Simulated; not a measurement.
# Sc3CoC4 (Immm): band structure with PBEsol

Aim: the band structure of Sc3CoC4 with PBEsol.

Everything below comes from runs of the program. Logs are shortened: lines on timing, memory, paths and dates and some standing lists are left out, and cuts for length are marked.

### Step 1. Starting point

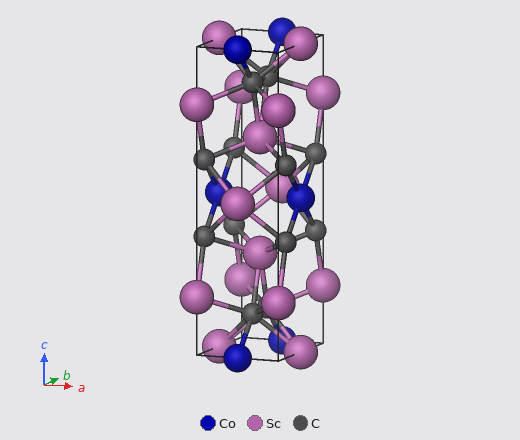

The structure, seen slightly off an axis (cobalt blue, scandium pink, carbon dark grey).

### Step 2. Band structure, PBEsol, collinear spin, ferromagnetic start

input.yaml reads:

```yaml
crystal:
  lattice:
    - [-1.69675, 2.18435, 5.99255]
    - [1.69675, -2.18435, 5.99255]
    - [1.69675, 2.18435, -5.99255]
  atoms:
    - { symbol: Co, position: [0.0, 0.5, 0.5], spin: 2.0 }
    - { symbol: Sc, position: [0.188042, 0.188042, 0.0] }
    - { symbol: Sc, position: [0.811958, 0.811958, 0.0] }
    - { symbol: Sc, position: [0.5, 0.0, 0.5] }
    - { symbol: C, position: [0.2088, 0.3752, 0.8336] }
    - { symbol: C, position: [0.5416, 0.3752, 0.1664] }
    - { symbol: C, position: [0.7912, 0.6248, 0.1664] }
    - { symbol: C, position: [0.4584, 0.6248, 0.8336] }
hamiltonian:
  xc: pbesol
  pseudopotentials: { kind: paw }
magnetization:
  spin_polarized: true
kpoints:
  mp_grid: { grid: [10, 10, 10] }
  band_path:
    path:
      - [[0.0, 0.0, 0.0], [-0.270042523, 0.270042523, 0.270042523], [-0.0532595784, 0.0532595784, 0.4868254677], [0.0, 0.0, 0.5], [0.25, 0.25, 0.25], [0.0, 0.5, 0.0], [0.270042523, 0.729957477, -0.270042523], [0.5, 0.5, -0.5], [0.0, 0.0, 0.0], [0.2832170553, -0.2832170553, 0.2832170553], [0.5, 0.0, 0.0], [0.25, 0.25, 0.25]]
      - [[0.0532595784, -0.0532595784, 0.5131745323], [0.2832170553, -0.2832170553, 0.2832170553]]
      - [[0.7167829447, 0.2832170553, -0.2832170553], [0.5, 0.5, -0.5]]
    npoints: 10
scf:
  occupations: { method: fermi_dirac, width: 0.05 }
  n_extra_bands: 20
output:
  forces: true
  stress: true
  eigenvalues: true
  fatbands: true
```

Potentials or basis: built-in PAW.

Started as:

```bash
> dft run input.yaml --threads 4 --pin off --max-ram 11264MiB --backend cpu --events-out ev --progress --plain --runs-dir out
```

The program printed:

```text
Warning: RAYON_NUM_THREADS=4 ignored (pool sized by the plan → 4); use --threads N
basis.fft_grid_basis auto: the FFT boxes are laid along the combinations [[1, 0, 1], [0, 1, 1], [0, 0, 1]] of the cell's own vectors, 4.369, 3.393 and 6.600 Å long. The dense box has 30×24×45 points. Along the cell's own vectors, as sized, it would have 45×45×45, 2.81 times as many. Of the 8 symmetry operations that the crystal satisfies within crystal.symmetry.tolerance (time reversal apart; of a slab, those that keep its plane) the dense box along the cell's own vectors carries 8, and the one as laid loses 6 of those. basis.fft_grid_basis: typed keeps the cell's own vectors: state it where this run's energies or levels are differenced outside the engine with another run's, or held beside a run that keeps those vectors.
scf.n_extra_bands = 20 over 33 filled bands (N_el = 66.0): the run solves 53 bands
Engine: dft, aarch64-unknown-linux-gnu
Pseudopotentials: kind: paw
Pseudopotential: Co, paw, valence charge 17, recommended cutoff 420 eV (normal), Co.paw
Pseudopotential: Sc, paw, valence charge 11, recommended cutoff 420 eV (normal), Sc.paw
Pseudopotential: C, paw, valence charge 4, recommended cutoff 420 eV (normal), C.paw
Functional definition: PBEsol
  exchange = pbesol_x
  correlation = pbesol_c
Crystal: 8 atoms, lattice volume = 88.841 Å³
Basis set: ecut = 420 eV, 1735 PW (Γ), FFT grids on a1+a3, a2+a3, a3, exchange–correlation on 60×48×90 points (8 copies of the dense FFT grid, shifted against one another)
Bands: 53, of which v1, the nominal top of the filled ones, is band 33 counted from 1 (32 counted from 0)
Symmetry: 8 space group operations
Space group: Immm (ITA 71), of the structure as read, at distance tolerance 4.5e-5 Å
Magnetic group: BNS 71.533 (UNI 631), of the structure as read, at distance tolerance 4.5e-5 Å
k-points: 171 of 1000
Non-local potential: Co, projectors of the file, l = 0: 3, l = 1: 2, l = 2: 3, l = 3: 1
Non-local potential: Sc, projectors of the file, l = 0: 3, l = 1: 2, l = 2: 3, l = 3: 1
Non-local potential: C, projectors of the file, l = 0: 2, l = 1: 2, l = 2: 1
PAW form: soft (Blöchl's): semilocal exchange-correlation on the pseudo side does not see the compensation charge
PAW frozen core: Co, regenerated for the run's functional, and the local potential with it (the file was generated under x = pbe(κ = 0.804, μ = 0.2195149727645171), c = pbe(β = 0.06672455060314922))
PAW frozen core: Sc, regenerated for the run's functional, and the local potential with it (the file was generated under x = pbe(κ = 0.804, μ = 0.2195149727645171), c = pbe(β = 0.06672455060314922))
PAW frozen core: C, regenerated for the run's functional, and the local potential with it (the file was generated under x = pbe(κ = 0.804, μ = 0.2195149727645171), c = pbe(β = 0.06672455060314922))
PAW one-centre angular grid: Co, 590 points (default); XC on 64 Gauss nodes
PAW one-centre angular grid: Sc, 590 points (default); XC on 64 Gauss nodes
PAW one-centre angular grid: C, 110 points (default); XC on 64 Gauss nodes
Initial density: superposition of atomic densities (chi_scale 0.1, normalization cell, long waves kept (reshape's long-wave potential 0.06 eV rms))
Starting moments: Σ|m| = 2 μB on 1 of 8 sites
Initial wavefunctions: pseudopotential atomic-orbital guess
Functional: x = pbesol(κ = 0.804, μ = 0.12345679012345678), c = pbesol(β = 0.046)
SCF iter   1: F=—  HF=-12421.281511 eV  |F-HF|=—  |Δ(HF+E_count)|=         —  Δρ=1.27e-1 (↑1.27e-1 ↓4.37e-2)  dr2=2.05e1  dr2_m=1.85e0  M=0.844 μB ∫|m|=1.154 μB  β_m=0.30  ethr=3.10e-3  ⟨swp⟩=4.4  Hψ=54966  notcnv=0  defer=618
Mixer restart at iter 1: flushing history
preconditioner: auto → Kerker (q_TF=auto, 2.596 Å⁻¹)  [metal: Δε(μ)=0.007 eV  Ē_g=17.236 eV  σ=0.050 eV  W_gap=0.03  n_scr=32 (ndim 8)  ℏωp=28.4 eV  f_vac=0.000  D(μ)=2.70/eV (n_scr^D=16)]
[... 12 lines left out ...]
SCF iter  13: F=—  HF=-12418.104767 eV  |F-HF|=—  |Δ(HF+E_count)|=   9.32e-9  Δρ=7.54e-6 (↑2.41e-6 ↓7.54e-6)  dr2=5.85e-8  dr2_m=1.11e-8  M=0.000 μB ∫|m|=0.000 μB  β_m=0.87  ethr=1.21e-9  ⟨swp⟩=2.0  Hψ=29475  notcnv=0  defer=3756
SCF iter  14: F=—  HF=-12418.104767 eV  |F-HF|=—  |Δ(HF+E_count)|=   3.39e-9  Δρ=9.24e-7 (↑9.24e-7 ↓5.06e-7)  dr2=1.90e-9  dr2_m=1.40e-10  M=-0.000 μB ∫|m|=0.000 μB  β_m=0.93  ethr=8.87e-11  ⟨swp⟩=2.0  Hψ=20322  notcnv=0  defer=3756
SCF iter  15: F=-12418.104767 eV  HF=-12418.104767 eV  |F-HF|=8.57e-9  |Δ(HF+E_count)|=  8.84e-10  Δρ=1.74e-6 (↑1.74e-6 ↓1.51e-6)  dr2=9.07e-9  dr2_m=1.13e-11  M=-0.000 μB ∫|m|=0.000 μB  ethr=2.88e-12  ⟨swp⟩=7.7  Hψ=75629  notcnv=0
SCF 1 converged in 15 iterations: F = -12418.104767 eV  dr2 = 9.07e-9
WARN: the starting moments were not kept: the SCF closed with an absolute magnetisation of 7.0e-6 μB, where they sum to 2 μB in size (1 site). That is at most 0.1 of that sum. Measured as dr2_m measures the in/out step, that magnetisation stands 7.5e-11 eV from none, at or under the dr2_threshold of 1.0e-7 eV: it is no larger than a step whose dr2_m would equal this threshold. The system may hold no moment; this SCF shows only that its start led to no more than that. To try another start: raise the starting moments (crystal.atoms[].spin, magnetization.per_species, magnetization.initial_magnetization, or on a non-collinear deck that types none of these the spinor_matrix: blocks that start its atoms; where the total moment is fixed, keep their sum and leave initial_magnetization as it is; typed ones take the place of any that the run laid by itself, positive ones on a crystal's lanthanoids without a Hubbard term where scf.initial_density.shell_occupations: [] is typed) or, if the notice of its spin-set hold's release reads "site moments contracting" or "site moments show no strong build", lengthen the hold (scf.mixing.spin_hold: { on: { confirm: 4 } }). Each may lead to a state that holds a moment. A second SCF, from the converged charge density, with the starting moments and any scf.initial_density.shell_occupations laid on it anew, would have followed, and was not run: the deck does not ask for one (magnetization.retry_lost_moments is false, the default). To let it run, set magnetization.retry_lost_moments: true and run the deck again, where that key's refused combinations let it; where memory then withholds it, that run's warning says so.
NSCF: frozen V_eff on 133 k-points
SCF converged after 15 iterations
Magnetization: -0.0000 μB (33.0000 up, 33.0000 down)
Absolute magnetization: 0.0000 μB (∫|ρ↑−ρ↓|, with the PAW one-centre terms)
Spin contamination: 0.0000 ħ² per cell (⟨S²⟩ above its minimum at these occupations)
Per-site moments (μB) at R_I (Å): [(-5.100398465612413e-6, 0.8614486932815241), (1.7192718320721068e-9, 0.9726597200469996), (1.7192718669922932e-9, 0.9726597200469996), (-4.9948371968361756e-8, 0.980037748983607), (-2.4655348088373634e-8, 0.599735136), (-2.4655348091599218e-8, 0.599735136), (-2.4655347992750917e-8, 0.5997351360000001), (-2.465534799481252e-8, 0.5997351360000001)]
Free energy (F): -12418.104767 eV
Harris-Foulkes:  -12418.104767 eV  (|F-HF|=8.57e-9)
Internal energy: -12418.077310 eV  (E = F + TS)
E sigma→0 (E₀):  -12418.091039 eV
Entropy (-TS):   -0.027457 eV (-3.432 meV/atom)
Fermi energy:    13.286591 eV
--- Per-component energies (eV) ---
  E_band       = -603.806812
  E_kinetic    = 1599.317298
  E_local      = -6268.542727  (includes V_loc(G=0)·N_el)
  E_nonlocal   = 807.175278
  E_hartree    = 2474.527304
  E_xc         = -664.642628
  E_vxc        = -835.710203  (∫ρ·V_xc dr)
  E_paw        = -4655.475325  (= ΣΔE_a)
  E_vpaw       = -855.093758  (= ΣTr[D̂ρ^β])
  E_aug_tail   = 0.000137  (compensation charges beyond the density's cutoff)
  E_ewald      = -5711.096543
  E_core_change = 0.659896  (= ΣΔE_core)
  E_smearing   = -0.027457  (= −TS)
  E_closure    = -0.000000  (closes the sum)
  Σ components = -12418.104767   (vs F -12418.104767, Δ=0.00e0)
--- Forces (eV/Å), atoms counted from 1 ---
  atom   1  Co     0.00000000     0.00000000     0.00000000
  atom   2  Sc     0.00000000     0.00000000    -0.07490973
  atom   3  Sc     0.00000000     0.00000000     0.07490973
  atom   4  Sc     0.00000000     0.00000000     0.00000000
  atom   5  C      0.00000000     0.01780225     0.28487102
  atom   6  C      0.00000000    -0.01780225     0.28487102
  atom   7  C      0.00000000    -0.01780225    -0.28487102
  atom   8  C      0.00000000     0.01780225    -0.28487102
  max |Σ_I F_I| component: 5.55e-17 eV/Å
--- Stress (GPa, compression-positive) ---
       -3.259909       0.000000       0.000000
        0.000000      -7.696064       0.000000
        0.000000       0.000000      -6.596261
  P = ⅓ Tr σ = -5.8507 GPa (-58.507 kbar)
--- Band table (eV; the first three rows and the last of 342) ---
  k-point 0 ↑: bands = ["-81.3450", "-44.8930", "-44.8162", "-44.5762", "-35.2333", "-35.1551", "-35.0977", "-14.1658", "-14.1652", "-14.0100", "-14.0031", "-13.9399", "-13.9320", "-13.8486", "-13.8255", "-13.7036", "-1.4861", "-0.3107", "6.1281", "6.4134", "6.7687", "6.8787", "8.0738", "9.3439", "9.9906", "10.2177", "10.5108", "10.9172", "11.4757", "12.0936", "12.2456", "13.4908", "13.8567", "13.9275", "13.9881", "14.3170", "14.5376", "14.9664", "16.1936", "16.6444", "16.8502", "17.4931", "17.6686", "17.9450", "18.0694", "18.2431", "18.4267", "19.3796", "19.4457", "20.1061", "20.9887", "22.5270", "22.9088"]
  k-point 1 ↑: bands = ["-81.3450", "-44.8930", "-44.8162", "-44.5766", "-35.2280", "-35.1571", "-35.0963", "-14.2147", "-14.0979", "-14.0418", "-14.0178", "-13.9559", "-13.9073", "-13.8702", "-13.8274", "-13.7118", "-1.3694", "-0.3125", "5.7933", "5.9851", "6.9283", "7.5887", "8.2599", "9.1969", "9.7413", "9.9845", "10.6806", "11.0398", "11.5345", "12.0671", "12.1027", "13.1751", "13.5075", "13.6387", "14.1438", "14.8322", "14.9139", "15.1396", "16.4258", "16.5953", "17.1644", "17.4173", "17.4771", "17.7464", "17.8834", "18.4089", "18.6028", "18.9917", "19.5780", "20.3729", "20.7948", "22.2925", "22.7803"]
  k-point 2 ↑: bands = ["-81.3449", "-44.8930", "-44.8161", "-44.5777", "-35.2139", "-35.1624", "-35.0928", "-14.2274", "-14.1013", "-14.0986", "-14.0131", "-13.9700", "-13.9282", "-13.8758", "-13.8384", "-13.7216", "-1.0706", "-0.3351", "5.1715", "5.7568", "7.3609", "8.4149", "8.5836", "8.9595", "9.0262", "9.9027", "10.9478", "11.1850", "11.4377", "11.8244", "11.9696", "12.6744", "13.3319", "13.5803", "14.6657", "14.7455", "15.0827", "15.7004", "16.5353", "16.6715", "17.0665", "17.4982", "17.5880", "17.7169", "17.9517", "18.6722", "18.7303", "18.9240", "19.9170", "20.1884", "20.2326", "21.7544", "23.0493"]
  k-point 170 ↓: bands = ["-81.3450", "-44.8930", "-44.8162", "-44.5762", "-35.2272", "-35.1655", "-35.0935", "-14.1950", "-14.1204", "-14.0238", "-13.9451", "-13.9337", "-13.9018", "-13.8650", "-13.8626", "-13.7509", "-1.1821", "-0.6522", "5.9819", "6.3229", "6.5635", "7.7089", "7.8252", "9.1161", "9.7592", "10.5280", "10.5462", "11.0265", "12.1316", "12.2084", "12.3206", "12.4161", "13.0481", "13.2231", "14.4868", "15.6124", "15.6523", "15.7570", "15.8756", "15.9055", "16.1323", "16.9575", "17.0873", "17.3475", "17.7482", "19.3772", "19.5188", "19.7639", "20.0600", "20.2308", "20.9656", "21.3797", "23.1681"]
```

Run time: 71 s. Hardware: 4 threads of Arm Neoverse V1, shared host; peak memory 1.3 GiB.

What came out:

```yaml
Free_energy: -12418.1048 eV
Pressure: -5.9 GPa
Largest_force: 0.285 eV/Å
Band_gap_on_the_k_mesh: none (metal or under the smearing width)
Net_moment: 0.00 μB per cell
Absolute_moment: 0.00 μB per cell
```

Forces on the atoms (eV/Å):
```
Co   0.000  0.000  0.000
Sc   0.000  0.000 -0.075
Sc   0.000  0.000  0.075
Sc   0.000  0.000  0.000
C    0.000  0.018  0.285
C    0.000 -0.018  0.285
C    0.000 -0.018 -0.285
C    0.000  0.018 -0.285
```

Stress tensor (GPa, compression positive):
```
-3.26  0.00  0.00
 0.00 -7.70  0.00
 0.00  0.00 -6.60
```

Levels at the corners of the path, in eV from the Fermi level:
Spin up:
```csv
point,band 29,band 30,band 31,band 32,band 33,band 34,band 35,band 36,band 37,band 38
Γ,-1.81,-1.19,-1.04,0.20,0.57,0.64,0.70,1.03,1.25,1.68
X,-1.58,-1.54,-1.16,-1.14,-0.85,-0.39,0.99,1.91,2.09,2.86
L,-1.93,-1.55,-0.92,-0.62,-0.49,-0.06,1.06,1.51,2.55,3.19
T,-1.83,-1.66,-0.98,-0.61,-0.40,-0.07,1.00,1.61,2.42,3.27
W,-1.82,-1.63,-1.07,-0.62,-0.31,-0.01,0.74,2.00,2.46,3.02
R,-1.65,-1.58,-1.08,-1.05,-0.83,-0.50,0.93,1.93,2.17,2.85
X1,-1.58,-1.54,-1.16,-1.14,-0.85,-0.39,0.99,1.91,2.09,2.86
Z,-1.15,-1.08,-0.97,-0.87,-0.24,-0.06,1.20,2.33,2.37,2.47
Γ,-1.81,-1.19,-1.04,0.20,0.57,0.64,0.70,1.03,1.25,1.68
Y,-1.78,-1.17,-0.99,-0.87,-0.27,0.91,0.96,1.82,2.05,2.18
S,-1.83,-1.15,-1.11,-0.91,-0.36,0.96,1.27,1.72,1.99,2.25
W,-1.82,-1.63,-1.07,-0.62,-0.31,-0.01,0.74,2.00,2.46,3.02
L1,-1.93,-1.55,-0.92,-0.62,-0.49,-0.06,1.06,1.51,2.55,3.19
Y,-1.78,-1.17,-0.99,-0.87,-0.27,0.91,0.96,1.82,2.05,2.18
Y1,-1.78,-1.17,-0.99,-0.87,-0.27,0.91,0.96,1.82,2.05,2.18
Z,-1.15,-1.08,-0.97,-0.87,-0.24,-0.06,1.20,2.33,2.37,2.47
```
Spin down:
```csv
point,band 30,band 31,band 32,band 33,band 34,band 35,band 36,band 37
Γ,-1.19,-1.04,0.20,0.57,0.64,0.70,1.03,1.25
X,-1.54,-1.16,-1.14,-0.85,-0.39,0.99,1.91,2.09
L,-1.55,-0.92,-0.62,-0.49,-0.06,1.06,1.51,2.55
T,-1.66,-0.98,-0.61,-0.40,-0.07,1.00,1.61,2.42
W,-1.63,-1.07,-0.62,-0.31,-0.01,0.74,2.00,2.46
R,-1.58,-1.08,-1.05,-0.83,-0.50,0.93,1.93,2.17
X1,-1.54,-1.16,-1.14,-0.85,-0.39,0.99,1.91,2.09
Z,-1.08,-0.97,-0.87,-0.24,-0.06,1.20,2.33,2.37
Γ,-1.19,-1.04,0.20,0.57,0.64,0.70,1.03,1.25
Y,-1.17,-0.99,-0.87,-0.27,0.91,0.96,1.82,2.05
S,-1.15,-1.11,-0.91,-0.36,0.96,1.27,1.72,1.99
W,-1.63,-1.07,-0.62,-0.31,-0.01,0.74,2.00,2.46
L1,-1.55,-0.92,-0.62,-0.49,-0.06,1.06,1.51,2.55
Y,-1.17,-0.99,-0.87,-0.27,0.91,0.96,1.82,2.05
Y1,-1.17,-0.99,-0.87,-0.27,0.91,0.96,1.82,2.05
Z,-1.08,-0.97,-0.87,-0.24,-0.06,1.20,2.33,2.37
```

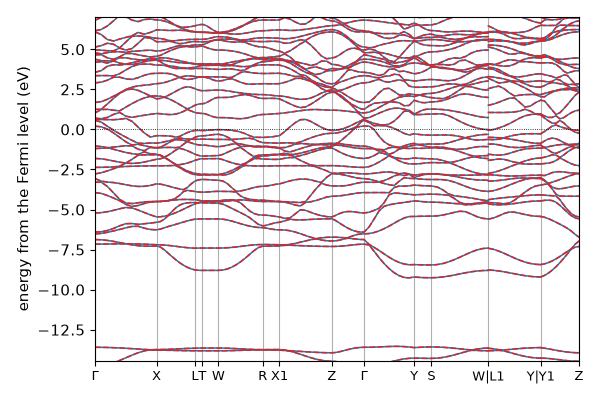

Bands along the path; spin up solid blue, spin down dashed red. Deeper bands lie below the picture.

Caveat: the starting moments collapsed, and a magnetic state may lie lower; the starting moments weren't kept.
